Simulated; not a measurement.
This input was run:

```
crystal:
  lattice:
    - [3.7502050269, 0.0, 0.0]
    - [-1.8751025135, 3.093116974, 0.0]
    - [0.0, 0.0, 28.5742411176]
  atoms:
    - { symbol: As, position: [0.3333333333, 0.6666666667, 0.4755450769] }
    - { symbol: As, position: [0.6666666667, 0.3333333333, 0.5244549231] }
  periodic: [true, true, false]
basis:
  ecutwfc: 420
kpoints:
  mp_grid: { grid: [9, 9, 1] }
  band_path:
    path:
      - [0, 0, 0]
      - [0.5, 0, 0]
      - [0.3333333333333, 0.3333333333333, 0]
      - [0, 0, 0]
    npoints: 8
hamiltonian:
  xc: pbe
  dispersion: d3bj
scf:
  occupations: { method: gaussian, width: 0.02 }
output:
  forces: true
  stress: true
  eigenvalues: true
  write_density: true
  write_potential: true
  elf: true
  volumetric_format: npy
relax:
  adjacent_minimum: "off"
  f_tol: 0.01
  max_steps: 40
```

Run as:
```bash
dft run input.yaml --threads 1 --pin off --max-ram 3072MiB --backend cpu --events-out ev --progress --plain --runs-dir out
```

What does the potential across the slab give for the band edges against vacuum?

From the vacuum level at the right face the ionisation potential is 5.36 eV and the electron affinity 4.01 eV; the left face gives the same. The slab's gap, their difference before rounding, is 1.35 eV. The two vacuum levels agree, so the slab has no net dipole along its normal. The outermost atoms are 1.4 Å apart, which leaves 27.2 Å of vacuum in a cell 28.6 Å high.

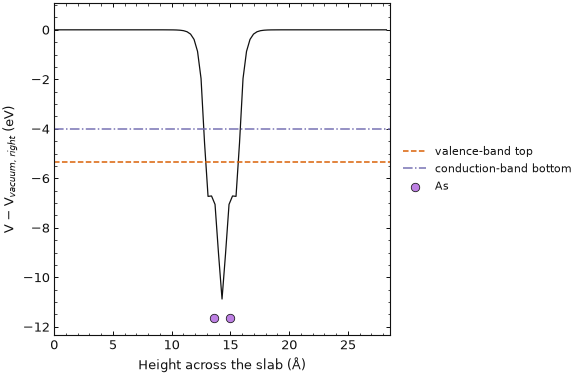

Plane-averaged electrostatic potential energy of an electron across the slab; circles at the bottom mark the heights of the atoms (positions after relaxation).

Cost: the PBE+D3(BJ) relaxation behind this (2 atoms in its input) took 54 s on one thread (processor not recorded). The program was a development build.
